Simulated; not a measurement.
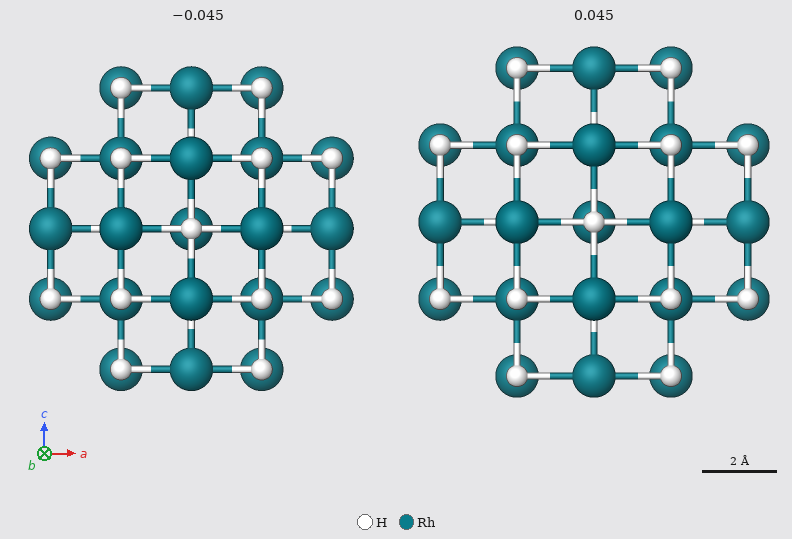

Solid HRh (set up in Fm-3m), under equal strain along all axes (cell held, atoms fixed by symmetry), with energies (extrapolated to zero smearing) counted from the relaxed crystal, which is the row at zero. The picture shows the first and the last member. The picture is a ball-and-stick view of the conventional cell (2 times the calculation's cell), seen along the b axis. Lengths and directions refer to the drawn axes.

Computed with an electronic-structure code: DFT PBEsol, scalar-relativistic, plane waves, PAW. (plane-wave cutoff 420 eV; k-point mesh 14 × 14 × 10; occupations gaussian; smearing width 0.1 eV; no spin polarisation)

| strain | energy (meV/atom) | a (Å) |
| --- | --- | --- |
| −0.045 | 138.74 | 3.810 |
| −0.03 | 58.00 | 3.870 |
| −0.015 | ? | ? |
| 0.0 | 0.00 | 3.990 |
| 0.015 | 12.50 | 4.050 |
| 0.03 | 46.96 | 4.109 |
| 0.045 | 99.79 | 4.169 |

**Estimate the missing row from the others, and compare with the calculation.**

A parabola through three neighbouring rows (−0.045, −0.03, 0.0) gives, with Lagrange weights, (−0.3333)(138.74) + (1.0000)(58.00) + (0.3333)(0.00) = 11.76 meV/atom. The calculation gives 13.58 meV/atom (a = 3.930 Å). The estimate is 1.82 meV/atom too low. From the first member to the last: Rh–Rh 2.694 → 2.948 Å, H–Rh 1.905 → 2.085 Å.

The whole series:

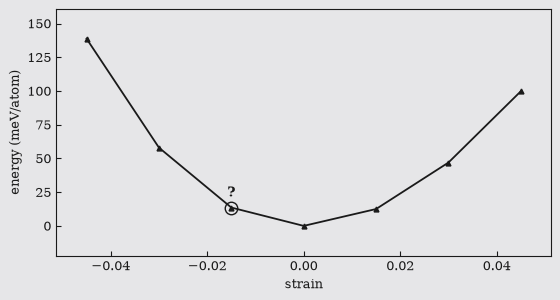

Timing: 7 of the runs behind this (PBEsol single point; inputs of 4 atoms) took 7.2 to 7.9 s of wall time each (median 7.5 s), on one thread (processor not recorded). The program was a development build.
